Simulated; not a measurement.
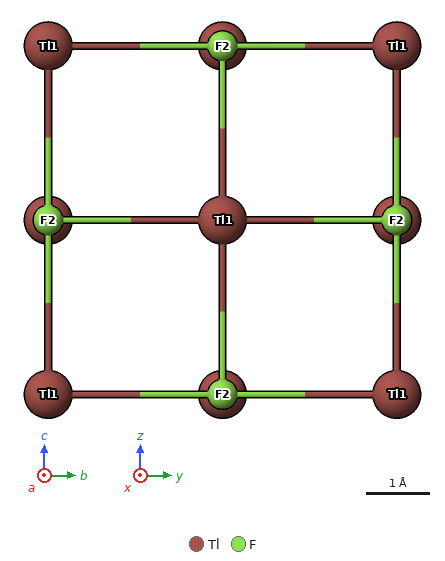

Solid TlF (Fm-3m): the cell is strained in shear in the yz plane, with the atoms kept at their fractional coordinates. x, y and z are the Cartesian axes of the input. The picture shows the reference cell. The picture is a ball-and-stick view of the conventional cell (4 times the calculation's cell), seen along the a axis. Lengths and directions refer to the drawn axes.

The calculation used an electronic-structure code, DFT LDA, scalar-relativistic, plane waves, PAW. (plane-wave cutoff 420 eV; k-point mesh 8 × 8 × 8; occupations gaussian; smearing width 0.05 eV; no spin polarisation). Energies (free energies at the smearing named) are counted from the cell as listed in its source, which wasn't relaxed.

Input file:
```yaml
crystal:
  lattice:
    - [0.0, 2.7741221453, 2.7741221453]
    - [2.7741221453, 0.0, 2.7741221453]
    - [2.7741221453, 2.7741221453, 0.0]
  atoms:
    - { symbol: Tl, position: [0.0, 0.0, 0.0] }
    - { symbol: F, position: [0.5, 0.5, 0.5] }
basis:
  ecutwfc: 420
kpoints:
  mp_grid: { grid: [8, 8, 8] }
hamiltonian:
  xc: lda
scf:
  occupations: { method: gaussian, width: 0.05 }
output:
  forces: true
  stress: true
  eigenvalues: true
```

> Predict the energy profile (the strain: −0.1500, −0.1125, −0.0750, −0.0375, 0.0000, 0.0187, 0.0375, 0.0562, 0.0750, 0.0937, 0.1125, 0.1312, 0.1500).

| engineering shear strain | E − E(ref) (meV/atom) |
| --- | --- |
| −0.1500 | 8.5 |
| −0.1125 | 4.7 |
| −0.0750 | 2.1 |
| −0.0375 | 0.5 |
| 0.0000 | 0.0 |
| 0.0187 | 0.1 |
| 0.0375 | 0.5 |
| 0.0562 | 1.2 |
| 0.0750 | 2.1 |
| 0.0937 | 3.2 |
| 0.1125 | 4.7 |
| 0.1312 | 6.5 |
| 0.1500 | 8.5 |

Points that are alike by symmetry were computed once.

Of the computed points the lowest is at the strain 0.00, 0.0 meV/atom. At the ends of the scan the energy is 8.5 meV/atom (−0.15) and 8.5 meV/atom (0.15). The unrelaxed reference is under a pressure of −3.1 GPa. The distortion takes the space group from Fm-3m to Immm. At the strain −0.15 the cell of the drawing goes b 5.548 → 5.564 Å, c 5.548 → 5.564 Å, α 90.0° → 98.6°.

As a plot (hollow markers are points alike by symmetry):

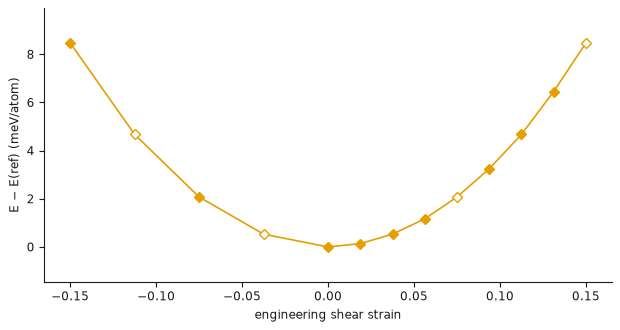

Timing: 9 of the runs behind this (LDA single point; inputs of 2 atoms) needed 0.85 to 2.1 s of wall time each (median 2 s), on one thread (processor not recorded). The program was a development build.
